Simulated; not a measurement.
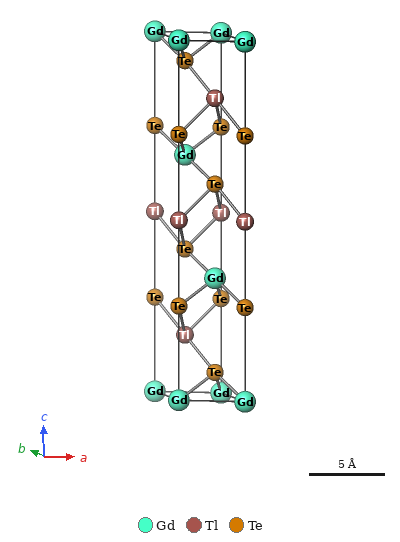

Figure 1. The structure as given in the input (ball-and-stick view of the cell 3 times as large as that of the calculation, set on its symmetry axes, seen slightly off an axis). An atom can appear more than once, as a periodic image.

Run report: GdTlTe₂, single-point calculation (part 1 of 2)

GdTlTe₂ (4 atoms in the cell), computed with DFT, PBE, PAW with the program's default frozen-core files, scalar-relativistic, spin-polarised.

The structure derives from a Materials Project entry. It belongs to a series of runs on one base structure; here: free moments from the typed start, PAW files.

Input
```yaml
crystal:
  lattice:
    - [2.2461994078, 1.2968438328, 8.1286502263]
    - [-2.2461994078, 1.2968438328, 8.1286502263]
    - [0.0, -2.5936876655, 8.1286502263]
  atoms:
    - { symbol: Gd, position: [0.0, 0.0, 0.0], spin: -7.0 }
    - { symbol: Tl, position: [0.5, 0.5, 0.5] }
    - { symbol: Te, position: [0.7384081, 0.7384081, 0.7384081] }
    - { symbol: Te, position: [0.2615919, 0.2615919, 0.2615919] }
magnetization:
  spin_polarized: true
kpoints:
  mp_grid: { grid: [7, 7, 7] }
scf:
  occupations: { method: fermi_dirac, width: 0.05 }
hamiltonian:
  xc: pbe
  pseudopotentials: { kind: paw }
output:
  forces: true
  stress: true
  eigenvalues: true
  populations: true
  dos: { projected: true, de: 0.1, e_range: [-8, 5] }
  write_density: true
  write_potential: true
  elf: true
  volumetric_format: npy
```

Launched with:
```bash
dft run input.yaml --threads 2 --pin off --max-ram 6144MiB --backend cpu --events-out ev --progress --plain --runs-dir out
```

The program's output
```
basis.fft_grid_basis auto: the FFT boxes are laid along the combinations [[1, -1, 0], [0, 1, 0], [0, -1, 1]] of the cell's own vectors, 4.492, 8.532 and 4.492 Å long. The dense box has 32×60×32 points. Along the cell's own vectors, as sized, it would have 60×60×60, 3.52 times as many. Of the 12 symmetry operations that the crystal satisfies within crystal.symmetry.tolerance (time reversal apart; of a slab, those that keep its plane) the dense box along the cell's own vectors carries 12, and the one as laid loses 8 of those. basis.fft_grid_basis: typed keeps the cell's own vectors: state it where this run's energies or levels are differenced outside the engine with another run's, or held beside a run that keeps those vectors. Those combinations have planes normal to reciprocal vector 3, as the cell's own vectors have. Each planar average written beside output.write_density, output.write_potential has a row for each plane of the box: 32. The volumetric files lie along those combinations, not along the cell's own vectors: a cube or XSF file states them, and fields.json those of NumPy files.
Gd: projections on atomic orbitals take those of the free atom [Kr 4d10] 4f7 5s2 5p6 5d1 6s2, of charge +0.00 (hamiltonian.pseudopotentials.projection_atoms); the dataset's partial waves leave at most 2.5e-4 of an orbital's norm unspanned inside its sphere
Engine: dft, aarch64-unknown-linux-gnu
Pseudopotentials: kind: paw
Pseudopotential: Gd, paw, valence charge 18, recommended cutoff 420 eV (normal), Gd.paw
Pseudopotential: Tl, paw, valence charge 13, recommended cutoff 420 eV (normal), Tl.paw
Pseudopotential: Te, paw, valence charge 16, recommended cutoff 420 eV (normal), Te.paw
Functional definition: PBE
  parameter kappa = 0.804
  parameter beta = 0.06672455060314922
  exchange = pbe_x(kappa = kappa, mu = beta*pi^2/3)
  correlation = pbe_c(beta = beta)
Crystal: 4 atoms, lattice volume = 142.071 Å³
Basis set: ecut = 420 eV, 2799 PW (Γ), FFT grids on a1−a2, a2, −a2+a3, exchange–correlation on 64×120×64 points (8 copies of the dense FFT grid, shifted against one another)
Bands: 42, of which v1, the nominal top of the filled ones, is band 32 counted from 1 (31 counted from 0)
Symmetry: 12 space group operations
Space group: R-3m (ITA 166), of the structure as read, at distance tolerance 5.2e-5 Å
Magnetic group: BNS 166.97 (UNI 1327), of the structure as read, at distance tolerance 5.2e-5 Å
k-points: 44 of 343
Non-local potential: Gd, projectors of the file, l = 0: 3, l = 1: 2, l = 2: 2, l = 3: 3
Non-local potential: Tl, projectors of the file, l = 0: 2, l = 1: 2, l = 2: 2, l = 3: 1
Non-local potential: Te, projectors of the file, l = 0: 2, l = 1: 2, l = 2: 2, l = 3: 2
PAW form: soft (Blöchl's): semilocal exchange-correlation on the pseudo side does not see the compensation charge
PAW one-centre angular grid: Gd, 590 points (default); XC on 64 Gauss nodes
PAW one-centre angular grid: Tl, 590 points (default); XC on 64 Gauss nodes
PAW one-centre angular grid: Te, 590 points (default); XC on 64 Gauss nodes
Initial density: superposition of atomic densities (chi_scale 0.1, normalization cell, long waves kept (reshape's long-wave potential 0.12 eV rms))
Starting moments: Σ|m| = 7 μB on 1 of 4 sites
Initial wavefunctions: pseudopotential atomic-orbital guess
Functional: x = pbe(κ = 0.804, μ = 0.2195149727645171), c = pbe(β = 0.06672455060314922)
SCF iter   1: F=—  HF=-34742.305594 eV  |F-HF|=—  |Δ(HF+E_count)|=         —  Δρ=1.91e-2 (↑1.59e-2 ↓1.91e-2)  dr2=9.83e0  dr2_m=5.27e-2  M=-6.825 μB ∫|m|=6.943 μB  β_m=0.30  ethr=3.10e-3  ⟨swp⟩=6.7  Hψ=14036  notcnv=0
Mixer restart at iter 1: flushing history
preconditioner: auto → Resta (q_TF=auto, 2.382 Å⁻¹)  ε∞=7.0  [insulator: Δε(μ)=0.165 eV  Ē_g=7.548 eV  σ=0.050 eV  W_gap=0.51  n_scr=30 (ndim 8)  ℏωp=18.4 eV  f_vac=0.011  D(μ)=2.19/eV (n_scr^D=10)  ε∞_Penn≈7.0]
spin=Collinear: Resta preconditioning applied to the charge; magnetization (m = ρ↑ − ρ↓) channel mixes plain (no charge-response kernel on spin).
SCF iter   2: F=—  HF=-34741.155419 eV  |F-HF|=—  |Δ(HF+E_count)|=    1.15e0  Δρ=1.21e-2 (↑1.21e-2 ↓1.08e-2)  dr2=3.57e0  dr2_m=4.24e-2  M=-6.865 μB ∫|m|=6.939 μB  β_m=0.47  ethr=3.10e-3  ⟨swp⟩=3.0  Hψ=5971  notcnv=0  defer=115
preconditioner: auto → Kerker (q_TF=auto, 2.382 Å⁻¹)  [metal: Δε(μ)=0.074 eV  Ē_g=7.930 eV  σ=0.050 eV  W_gap=0.34  n_scr=30 (ndim 8)  ℏωp=18.4 eV  f_vac=0.011  D(μ)=1.53/eV (n_scr^D=2)]
spin=Collinear: Kerker preconditioning applied to the charge; magnetization (m = ρ↑ − ρ↓) channel mixes plain (no charge-response kernel on spin).
SCF iter   3: F=—  HF=-34740.616636 eV  |F-HF|=—  |Δ(HF+E_count)|=   5.39e-1  Δρ=6.67e-3 (↑6.67e-3 ↓5.68e-3)  dr2=4.95e-1  dr2_m=2.71e-2  M=-6.921 μB ∫|m|=6.957 μB  β_m=0.51  ethr=3.10e-3  ⟨swp⟩=3.1  Hψ=5977  notcnv=0  defer=114
SCF iter   4: F=—  HF=-34740.574042 eV  |F-HF|=—  |Δ(HF+E_count)|=   4.26e-2  Δρ=5.98e-3 (↑5.98e-3 ↓2.20e-3)  dr2=1.33e-1  dr2_m=1.07e-2  M=-6.979 μB ∫|m|=7.005 μB  β_m=0.74  ethr=7.86e-4  ⟨swp⟩=3.2  Hψ=5646  notcnv=0  defer=113
SCF iter   5: F=—  HF=-34740.618951 eV  |F-HF|=—  |Δ(HF+E_count)|=   4.49e-2  Δρ=1.68e-3 (↑1.68e-3 ↓8.33e-4)  dr2=1.66e-2  dr2_m=6.54e-4  M=-6.988 μB ∫|m|=7.054 μB  β_m=0.78  ethr=2.10e-4  ⟨swp⟩=3.1  Hψ=8072  notcnv=0  defer=107
SCF iter   6: F=—  HF=-34740.617362 eV  |F-HF|=—  |Δ(HF+E_count)|=   1.59e-3  Δρ=4.04e-4 (↑4.04e-4 ↓3.42e-4)  dr2=1.57e-3  dr2_m=1.98e-5  M=-6.988 μB ∫|m|=7.068 μB  β_m=0.89  ethr=2.64e-5  ⟨swp⟩=2.4  Hψ=7676  notcnv=0  defer=104
SCF iter   7: F=—  HF=-34740.618532 eV  |F-HF|=—  |Δ(HF+E_count)|=   1.17e-3  Δρ=1.81e-4 (↑1.81e-4 ↓1.56e-4)  dr2=3.76e-4  dr2_m=3.67e-6  M=-6.988 μB ∫|m|=7.061 μB  β_m=0.94  ethr=2.49e-6  ⟨swp⟩=2.0  Hψ=6638  notcnv=0  defer=104
SCF iter   8: F=—  HF=-34740.618693 eV  |F-HF|=—  |Δ(HF+E_count)|=   1.61e-4  Δρ=6.75e-5 (↑6.70e-5 ↓6.75e-5)  dr2=7.92e-5  dr2_m=2.05e-7  M=-6.988 μB ∫|m|=7.059 μB  β_m=0.97  ethr=5.97e-7  ⟨swp⟩=2.8  Hψ=6275  notcnv=0  defer=104
SCF iter   9: F=—  HF=-34740.618727 eV  |F-HF|=—  |Δ(HF+E_count)|=   3.40e-5  Δρ=2.89e-5 (↑2.89e-5 ↓2.62e-5)  dr2=1.50e-5  dr2_m=2.34e-8  M=-6.988 μB ∫|m|=7.059 μB  β_m=0.99  ethr=1.26e-7  ⟨swp⟩=2.0  Hψ=5063  notcnv=0  defer=104
SCF iter  10: F=—  HF=-34740.618731 eV  |F-HF|=—  |Δ(HF+E_count)|=   3.26e-6  Δρ=1.18e-5 (↑1.17e-5 ↓1.18e-5)  dr2=1.45e-6  dr2_m=3.28e-9  M=-6.988 μB ∫|m|=7.059 μB  β_m=0.94  ethr=2.38e-8  ⟨swp⟩=3.0  Hψ=7056  notcnv=0  defer=104
SCF iter  11: F=—  HF=-34740.618730 eV  |F-HF|=—  |Δ(HF+E_count)|=   1.21e-7  Δρ=6.11e-6 (↑4.25e-6 ↓6.11e-6)  dr2=1.95e-7  dr2_m=1.08e-8  M=-6.988 μB ∫|m|=7.058 μB  β_m=0.97  ethr=2.30e-9  ⟨swp⟩=2.0  Hψ=6466  notcnv=0  defer=104
SCF iter  12: F=-34740.618730 eV  HF=-34740.618731 eV  |F-HF|=6.13e-8  |Δ(HF+E_count)|=   4.63e-8  Δρ=5.68e-6 (↑5.68e-6 ↓1.57e-6)  dr2=8.53e-8  dr2_m=7.41e-9  M=-6.988 μB ∫|m|=7.059 μB  ethr=1.59e-10  ⟨swp⟩=15.9  Hψ=28491  notcnv=0
SCF 1 converged in 12 iterations: F = -34740.618730 eV  dr2 = 8.53e-8
  greatest PAW one-centre occupation: 0.999 electrons in one spin orbital (limit 2), on the Gd atom at site 0 (counted from 0), in its partial waves of l = 0
```

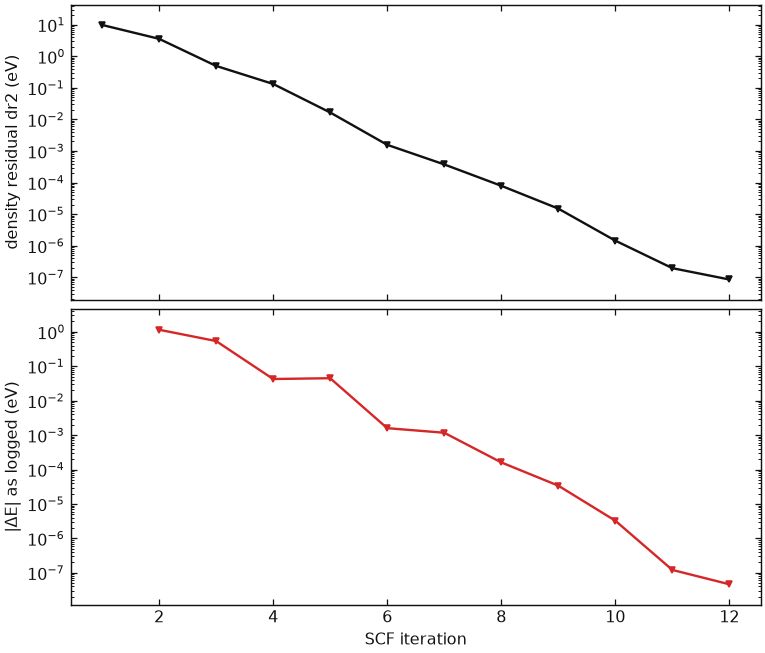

Figure 2. Convergence of the self-consistent field: density residual dr2 and size of the energy change against the SCF iteration. The residual falls at every step.

```
SCF converged after 12 iterations
Magnetization: -6.9880 μB (28.0060 up, 34.9940 down)
Absolute magnetization: 7.0593 μB (∫|ρ↑−ρ↓|, with the PAW one-centre terms)
Spin contamination: 0.0177 ħ² per cell (⟨S²⟩ above its minimum at these occupations)
Per-site moments (μB) at R_I (Å): [(-6.920432700440491, 1.2905322520464069), (0.003907077791555533, 1.4340359132367353), (0.008946131295466174, 1.290532252046407), (0.008946131295465905, 1.2905322520464069)]
Free energy (F): -34740.618730 eV
Harris-Foulkes:  -34740.618731 eV  (|F-HF|=6.13e-8)
Internal energy: -34740.616293 eV  (E = F + TS)
E sigma→0 (E₀):  -34740.617512 eV
Entropy (-TS):   -0.002437 eV (-0.609 meV/atom)
Fermi energy:    8.597608 eV
--- Per-component energies (eV) ---
  E_band       = -624.833445
  E_kinetic    = 1093.148131
  E_local      = -6323.541581  (includes V_loc(G=0)·N_el)
  E_nonlocal   = -9.641888
  E_hartree    = 3177.700640
  E_xc         = -712.504638
  E_vxc        = -602.925395  (∫ρ·V_xc dr)
  E_paw        = -25939.006783  (= ΣΔE_a)
  E_vpaw       = -1137.285882  (= ΣTr[D̂ρ^β])
  E_aug_tail   = -0.000362  (compensation charges beyond the density's cutoff)
  E_ewald      = -6026.769813
  E_smearing   = -0.002437  (= −TS)
  E_closure    = -0.000000  (closes the sum)
  Σ components = -34740.618730   (vs F -34740.618730, Δ=0.00e0)
--- Forces (eV/Å), atoms counted from 1 ---
  atom   1  Gd    -0.00000000     0.00000000     0.00000000
  atom   2  Tl     0.00000000     0.00000000    -0.00000000
  atom   3  Te     0.00000000     0.00000000     0.01614503
  atom   4  Te    -0.00000000    -0.00000000    -0.01614503
  max |Σ_I F_I| component: 3.47e-18 eV/Å
--- Stress (GPa, compression-positive) ---
        0.319385       0.000000       0.000000
        0.000000       0.319385       0.000000
        0.000000       0.000000       0.388509
  P = ⅓ Tr σ = 0.3424 GPa (3.424 kbar)
--- Band table (eV; the first three rows and the last of 88) ---
  k-point 0 ↑: bands = ["-33.7822", "-27.5737", "-27.5737", "-27.5736", "-27.5736", "-27.5699", "-27.5698", "-27.5563", "-27.5563", "-27.5562", "-27.5562", "-12.0827", "-11.9931", "-11.9931", "-2.6827", "-2.5904", "-2.5904", "-2.5421", "-2.5421", "-2.4929", "-1.8402", "2.3712", "6.6243", "6.6546", "6.6546", "6.9479", "7.6626", "7.6626", "8.8925", "8.9532", "8.9532", "9.0175", "9.1641", "9.2641", "9.2641", "10.8197", "10.8197", "10.9939", "11.5086", "12.5345", "12.5345", "12.9318"]
```

Time and hardware: the run behind this (4 atoms in its input) needed 29 s (wall time) on 2 threads of Arm Neoverse V2, with a peak memory of 0.7 GiB. The host was shared with other jobs. The program was a development build.
